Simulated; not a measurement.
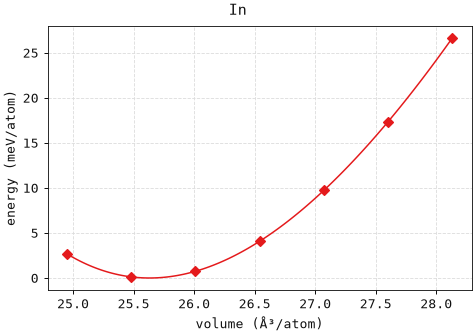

The figure shows the energy against volume for In, space group P6_3/mmc (No. 194).

The given structure:
```xyz
2
Lattice="3.3355 0.0000 0.0000 -1.6677 2.8886 0.0000 0.0000 0.0000 5.5091" Properties=species:S:1:pos:R:3 pbc="T T T"
In    1.6677    0.9629    4.1319
In    0.0000    1.9257    1.3773
```

Computed with an electronic-structure code: plane-wave DFT, no spin polarisation; energies at scaled volumes of the given cell, shape and fractions fixed, counted from the fit's minimum, third-order Birch-Murnaghan fit. Level: PBEsol.

- k mesh: 9×9×5
- occupations: Fermi–Dirac
- smearing width: 0.05 eV
- potentials: built-in PAW
- wave cutoff: 420 eV
- density cutoff: 1680 eV

This calculation gives: equilibrium volume 25.63 Å³/atom and bulk modulus 44.2 GPa.

Now the level changes from PBEsol to r2SCAN. The second calculation uses wave cutoff 500.0 eV. Predict the effect.

The equilibrium volume rises from 25.63 to 26.38 Å³/atom (+2.9 %) and the bulk modulus falls from 44.2 to 41.1 GPa (−7.0 %).

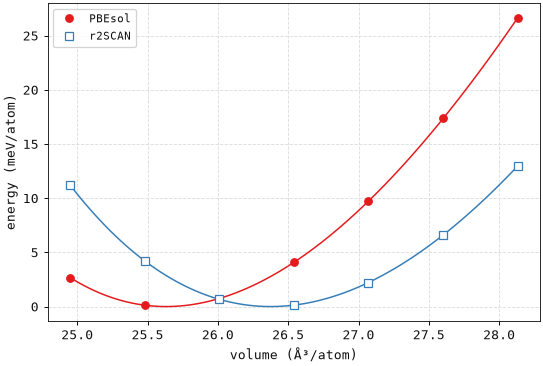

The two results together.

For both, limits of the calculation: the atomic fractions, and in a volume scan the shape, are frozen while scaling, which makes layered, chain and framework solids too stiff.

V0 and the bulk modulus come from third-order Birch–Murnaghan fits.

Wall time of the runs with 2 atoms in the input: PBEsol single point (7 runs), 1.6 to 2.4 s each; r2SCAN single point (7 runs), 3.5 to 6.8 s each; PBEsol equation of state, 13 s; r2SCAN equation of state, 34 s. They ran on one thread of Intel Xeon at 2.3 GHz. This isn't a like-for-like benchmark. The hosts were shared, so the times are rough. The program was a development build.
